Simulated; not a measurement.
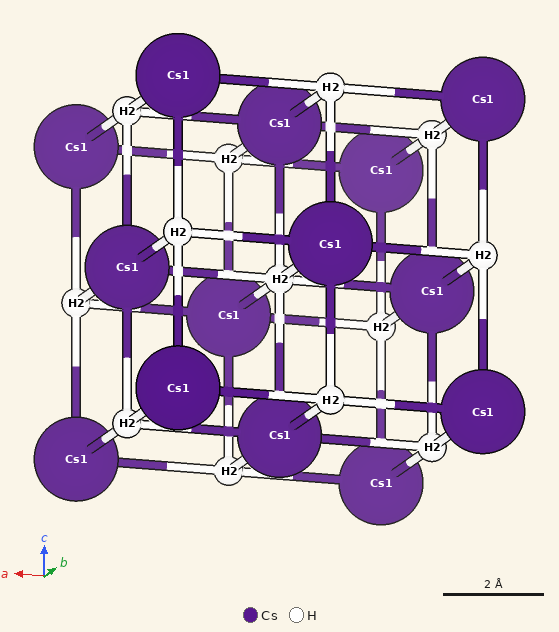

Reference structure: solid CsH (set up in Fm-3m). A ball-and-stick model of the conventional cell (4 times the calculation's cell), seen from a free direction. Lengths and directions refer to the drawn axes.

Level of theory: DFT PBE, scalar-relativistic, plane waves, PAW. (plane-wave cutoff 420 eV; occupations gaussian; smearing width 0.02 eV; no spin polarisation) The k-mesh is chosen for each cell (8×8×8, 10×10×10).

Change: Every caesium atom is replaced by lithium, which gives LiH. Cell and atoms are relaxed again (to zero pressure within 0.1 GPa, forces under 0.01 eV/Å).

Q: Predict the response.

A: The volume per atom goes from 33.28 to 8.05 Å³. The volume changes by −75.8 %, with a = b = c 6.433 → 4.009 Å (−37.7 %). The space group stays Fm-3m (No. 225).

Drawn alike, the variant:

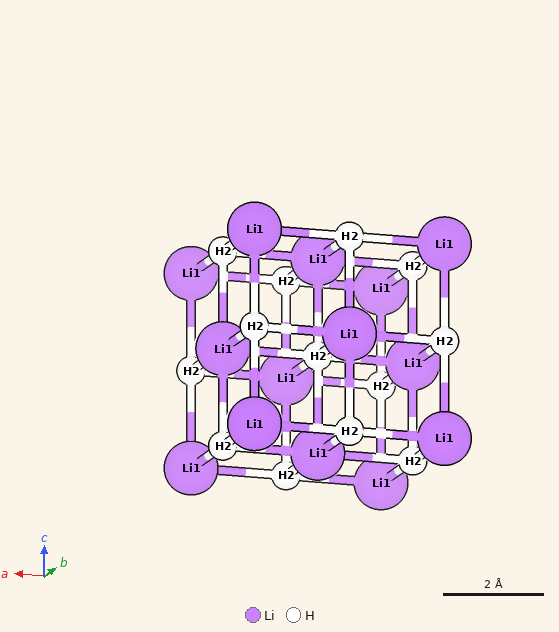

Of two of the runs behind this (PBE cell relaxation; inputs of 2 atoms), the shorter needed 1.2 s of wall time and the longer 2.1 s, on 1 to 4 threads of Arm Neoverse V1 (where recorded). Some hosts were shared, so the times are rough. The program was a development build.
